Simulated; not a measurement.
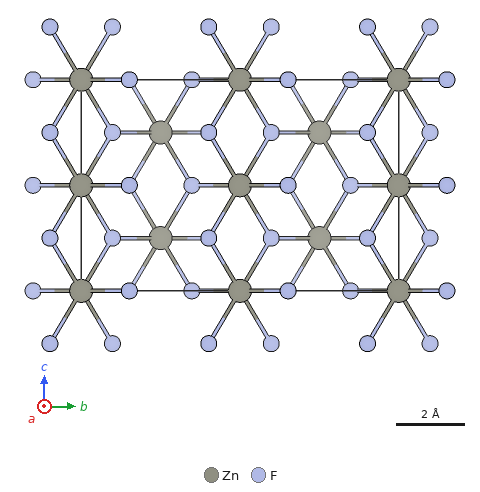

Starting frame of a dynamics run of a 24-atom cell of ZnF2 (built on the measured structure type). The picture is a ball-and-stick view of the simulation cell, seen along the a axis. Bonds to atoms that aren't drawn are left out.

All numbers below come from DFT, r2SCAN, plane waves, PAW.

The input:
```yaml
crystal:
  lattice:
    - [4.7033622534, 0.0, 0.0]
    - [0.0, 9.4067245069, 0.0]
    - [0.0, 0.0, 6.2535764996]
  atoms:
    - { symbol: Zn, position: [0.0, 0.0, 0.0] }
    - { symbol: Zn, position: [0.5, 0.25, 0.25] }
    - { symbol: F, position: [0.3031905517, 0.1515952758, 0.0] }
    - { symbol: F, position: [0.1968094483, 0.4015952758, 0.25] }
    - { symbol: F, position: [0.6968094483, 0.3484047242, 0.0] }
    - { symbol: F, position: [0.8031905517, 0.0984047242, 0.25] }
    - { symbol: Zn, position: [0.0, 0.0, 0.5] }
    - { symbol: Zn, position: [0.5, 0.25, 0.75] }
    - { symbol: F, position: [0.3031905517, 0.1515952758, 0.5] }
    - { symbol: F, position: [0.1968094483, 0.4015952758, 0.75] }
    - { symbol: F, position: [0.6968094483, 0.3484047242, 0.5] }
    - { symbol: F, position: [0.8031905517, 0.0984047242, 0.75] }
    - { symbol: Zn, position: [0.0, 0.5, 0.0] }
    - { symbol: Zn, position: [0.5, 0.75, 0.25] }
    - { symbol: F, position: [0.3031905517, 0.6515952758, 0.0] }
    - { symbol: F, position: [0.1968094483, 0.9015952758, 0.25] }
    - { symbol: F, position: [0.6968094483, 0.8484047242, 0.0] }
    - { symbol: F, position: [0.8031905517, 0.5984047242, 0.25] }
    - { symbol: Zn, position: [0.0, 0.5, 0.5] }
    - { symbol: Zn, position: [0.5, 0.75, 0.75] }
    - { symbol: F, position: [0.3031905517, 0.6515952758, 0.5] }
    - { symbol: F, position: [0.1968094483, 0.9015952758, 0.75] }
    - { symbol: F, position: [0.6968094483, 0.8484047242, 0.5] }
    - { symbol: F, position: [0.8031905517, 0.5984047242, 0.75] }
kpoints:
  mp_grid: { grid: [4, 2, 2] }
hamiltonian:
  xc: r2scan
scf:
  occupations: { method: fermi_dirac, width: 0.086 }
md:
  ensemble: nve
  temperature: 1000
  timestep: 2.0
  n_steps: 30
  initial_velocities: maxwell_boltzmann
  seed: 4867
```

Run as
```bash
dft run input.yaml --threads 4 --pin off --max-ram 5529MiB --backend cpu --events-out ev --progress --plain --runs-dir out
```

Question: What does the trajectory do?

Answer: Over the second half the temperature averages 419 K (spread ±77 K). The first frame carries almost no forces, so kinetic energy first flows into potential energy: the temperature drops from 1000 to 385 K within 20 fs, and without a thermostat its mean stays below the start. The potential energy still changes at the end, so equilibrium isn't shown. The potential energy in the second half lies on average 72.2 meV per atom above the first frame. In the second half of the run the atoms are, in the root-mean-square, this far from where they began (common drift taken out): Zn 0.21 Å, F 0.18 Å. The run lasts only 60 fs, too short to tell vibration from diffusion.

Along the run (each row but the first and the last is the mean over the interval that it begins):

```tsv
time (fs)	potential energy (meV/atom)	T (K)
0.0	0.0	1000
10.0	58.0	534
20.0	71.7	424
30.0	59.8	518
40.0	74.3	402
50.0	82.1	340
60.0	74.7	398
```

The paths of the atoms, magnified 2 times:

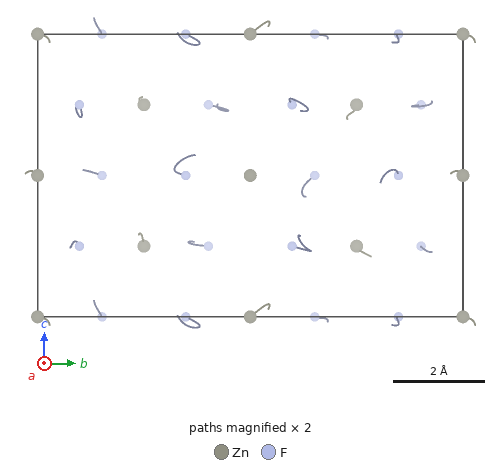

Cost: 3.1 min on 4 threads of Intel(R) Xeon(R) Gold 6455B (Sapphire Rapids), on a shared host, peak memory 1.8 GiB.
